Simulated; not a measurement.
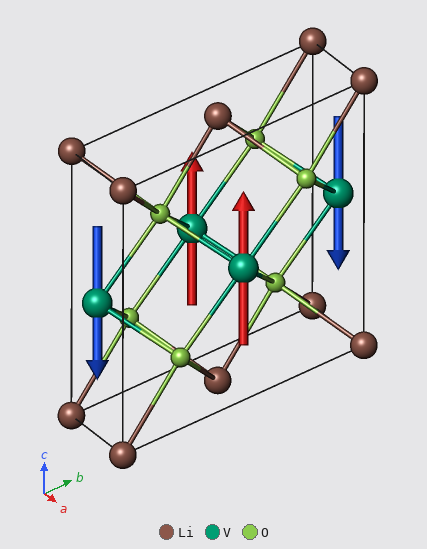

We look at a ball-and-stick model of the crystal slightly off an axis. The cell (the run's own, in a reduced setting) is outlined; an atom on or near a face, edge or corner is repeated at each equivalent position. Arrows are the site magnetic moments above 0.25 μB (those induced on non-metal atoms are left out); longer means larger, and red and blue are up and down (without spin-orbit coupling the axis itself is arbitrary).

This is the state reached for LiVO₂. All computed values are from DFT PBE+U, scalar-relativistic, plane waves, PAW. Settings: E_cut = 420 eV, k-points about 0.42 Å⁻¹ apart, Gaussian smearing of 0.05 eV, U_eff = 3.25 eV on V d, collinear spins.

Question: Classify the order and state the moments.

Answer: Antiferromagnetic (within this cell). Site moments: 1 V +1.5 μB and 1 V −1.5 μB. The net spin moment of the whole cell is 0.0 μB.

The model was built from a structure as deposited in the Crystallography Open Database. The cell was then strained or its atoms displaced on purpose. The program was used for an electronic-structure calculation on it.

Run time: the PBE+U single point behind this (8 atoms in its input) took 45 s (wall time) on 4 threads of Arm Neoverse V2, with a peak memory of 1.6 GiB. The command was `dft run input.yaml --threads 4 --pin off --max-ram 7168MiB --backend cpu --events-out ev --progress --plain --runs-dir out`. The host was shared, and the program was a development build.
